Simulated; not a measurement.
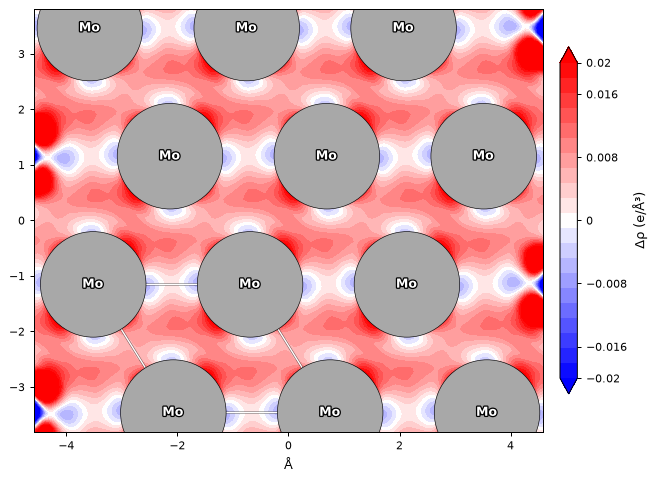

Mo. Difference of the valence pseudo-densities of two functionals at the same geometry, on the (001) plane of the calculation cell: r2SCAN0 less LDA.

Space group P-1; a cell that goes back to a database of computed crystals (as listed there, or changed since), not necessarily the ambient phase.

Both computed with an electronic-structure code (plane waves, PAW), on the same k-point mesh. Grey discs cover the atomic cores.

**Where does the change of functional move the electrons?**

Against LDA, r2SCAN0 gives a change of +0.010 e/Å³ at the midpoint of Mo–Mo.

Of two timed runs behind this, the shorter took 2.1 s of wall time and the longer 25 s, on 2 threads of Intel Xeon Platinum 8488C (Sapphire Rapids). The hosts were shared, so the times are rough. The program was a development build.
